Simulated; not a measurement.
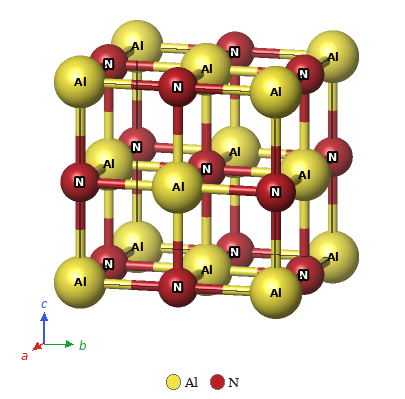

An orthographic ball-and-stick view of the structure, slightly off an axis. One conventional unit cell is outlined, and atoms on its boundary appear in each equivalent place.

Unit-cell dimensions: a = 4.12 Å, b = 4.12 Å, c = 4.12 Å, α = 90.00°, β = 90.00°, γ = 90.00°.

Bond cut-offs: Al–N up to 2.50 Å (cut-off distances).

Which compound is drawn?

Answer. AlN. The cell holds 4 Al, 4 N, counting shared atoms by their share.

State the lattice type.

Answer. Face-centred cubic.

State the space group and its number.

Answer. Fm-3m (No. 225), with Al on 4a and N on 4b.

Which known structure type is this?

Answer. Rock salt (NaCl type).

To which atoms is each N bonded?

Answer. Each N has six Al in an octahedral arrangement at about 2.1 Å.

Describe the bonded network.

Answer. The bonds build a three-dimensional framework.

The cell started as a structure as deposited in the Crystallography Open Database. The cell was then set to another volume. A calculation with the program used it as input.

At this level of theory the run's own cell isn't at rest (stretched, at -9 GPa), so its distances can differ from those at equilibrium, the more so the softer the solid.

Cost: the PBE single point behind this (2 atoms in its input) needed 0.7 s (wall time) on 2 threads of Arm Neoverse V1, with a peak memory of 0.26 GiB. Launch command: `dft run input.yaml --threads 2 --pin off --max-ram 2662MiB --backend cpu --events-out ev --progress --plain --runs-dir out`. The host was shared, and the program was a development build.
